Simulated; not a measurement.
A periodic structure is given below.

```
Ti Sn
1.0
     4.00624    0.00000    0.00000
     0.00000    4.00624    0.00000
     0.00000    0.00000    4.00624
Ti Sn
3 1
Direct
  0.50000 0.50000 0.00000
  0.50000 0.00000 0.50000
  0.00000 0.50000 0.50000
  0.00000 0.00000 0.00000
```

Question: Describe what this structure looks like.

Answer: The formula is Ti₃Sn. The atoms follow space group Pm-3m (No. 221); the Bravais lattice is primitive cubic. In terms of structure types, this is Cu₃Au (L1₂) type. Counting shared atoms by their share gives 3 Ti, 1 Sn, or 4 atoms. Ti is linked to eight Ti and four Sn in a cuboctahedral arrangement (2.83 Å to Ti, 2.83 Å to Sn). Sn is linked to twelve Ti in a cuboctahedral arrangement at 2.83 Å. The bonds build a three-dimensional framework.

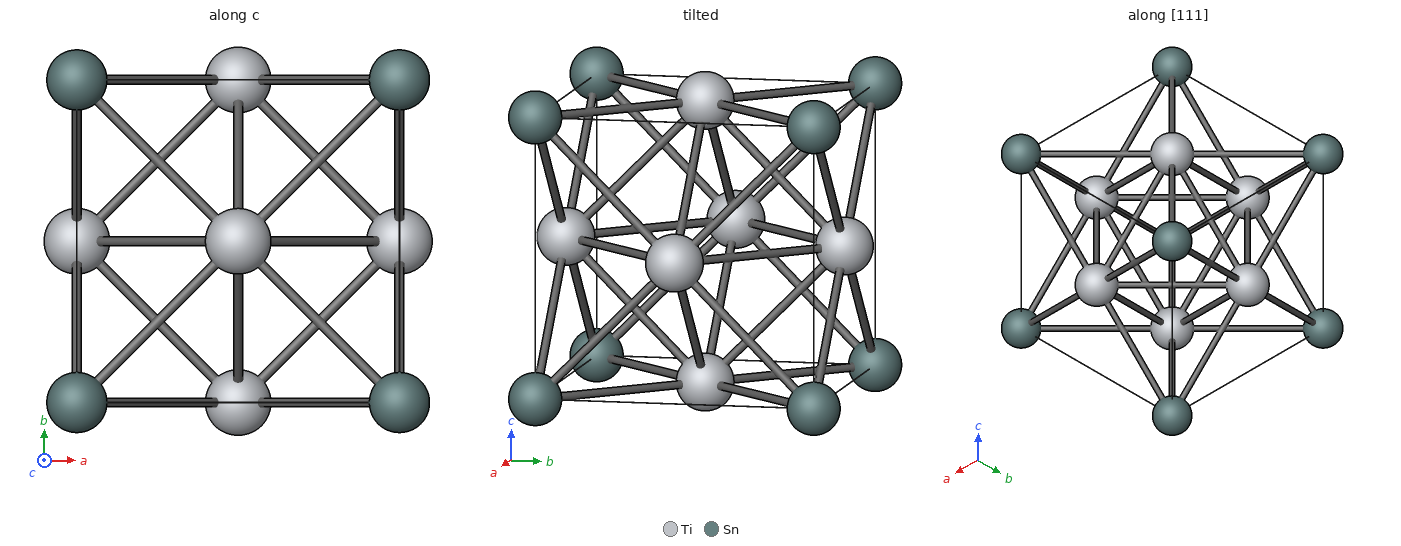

This ball-and-stick model is shown along the c axis, slightly off an axis and along [111]. One conventional unit cell is framed, with atoms on its boundary repeated. Colours: titanium light grey, tin teal.

The model was built from a structure listed in the Materials Project. The cell was then strained or its atoms displaced on purpose. A calculation with the program used it as input.

At this level of theory the cell isn't at rest (compressed, at 11 GPa), so its distances can differ from those at equilibrium, the more so the softer the solid.

Run time: the PBEsol single point behind this (4 atoms in its input) needed 10 s of wall time on one thread (processor not recorded). Command: `dft run input.yaml --threads 1 --pin off --max-ram 1331MiB --backend cpu --events-out ev --progress --plain --runs-dir out`. The program was a development build.
